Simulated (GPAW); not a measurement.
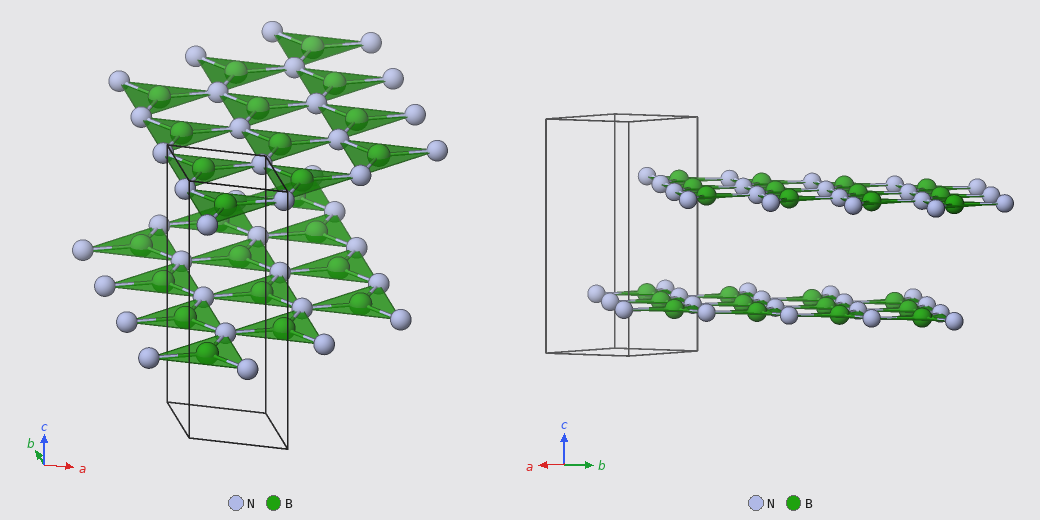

Polyhedra are drawn about B (bonds: B–N below 1.6 Å); other atoms are plain spheres. Two views of the same piece.

System BN (space group P6_3/mmc, No. 194); source of the atomic positions: an entry of the Crystallography Open Database, as set up for an electronic-structure calculation.

Question: What figure surrounds each B atom, and what does it share with the other drawn polyhedra?

Answer: B: BN3 triangle, sharing corners with six neighbours.

Question: What is the connectivity of the polyhedra: isolated, groups, chains, layers or framework?

Answer: They form layers of corner-sharing triangles parallel to (001).

Question: How far apart are the centres of linked polyhedra?

Answer: Centre to centre across a shared corner: 2.50 Å.

Cost: the PBE single point behind this (4 atoms in its input) took 39 s on one thread of Arm Neoverse V2. The host was shared, so the time is rough.
